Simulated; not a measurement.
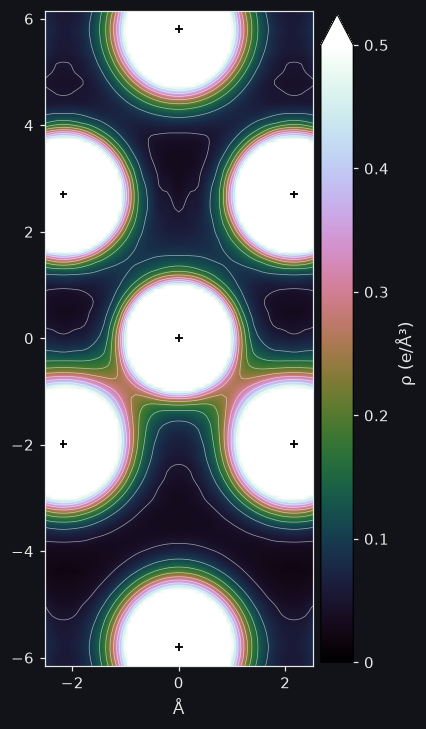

The valence charge density (pseudo) on a plane through atoms (crosses mark nuclei in the plane).

All numbers below come from an electronic-structure code, DFT PBE, scalar-relativistic, plane waves, PAW.

Candidates:
A. SrTiO3, a = 3.94 Å, b = 3.94 Å, c = 3.94 Å, α = 90.00°, β = 90.00°, γ = 90.00°. Space group P4mm; a point of a scan over the structure, not its minimum; changed on purpose from its base cell (mode 1 frozen in at -0.058 Å, strain +e along z and -e/2 along x and y +0.0000); computed without spin polarisation; PAW files of the earlier set (soft_1).
B. CdHg2Te4, a = 4.34 Å, b = 4.34 Å, c = 11.61 Å, α = 90.00°, β = 90.00°, γ = 90.00°. Space group P-4m2; a structure from a database of computed crystals, not necessarily the ambient phase; PAW files of the earlier set (soft_1).
C. C, a = 2.47 Å, b = 2.47 Å, c = 8.57 Å, α = 90.00°, β = 90.00°, γ = 120.00°. Space group P6₃/mmc; PAW files of the earlier set (soft_1).

Q: Which system is this?

A: Candidate B: CdHg2Te4 on the (010) plane of the conventional cell, which holds Cd, Hg and Te. Cd–Te (2.94 Å): the density is about 0.28 e/Å³ at the midpoint.

Wall time of the runs: PBE cell relaxation (4 atoms), 17 s; PBE single point (2 runs, 5 to 7 atoms), 20 s to 2.2 min each. They ran on 2 threads of Arm Neoverse N1. Each time covers all that its run computed. The hosts were shared, so the times are rough. The program was a development build.
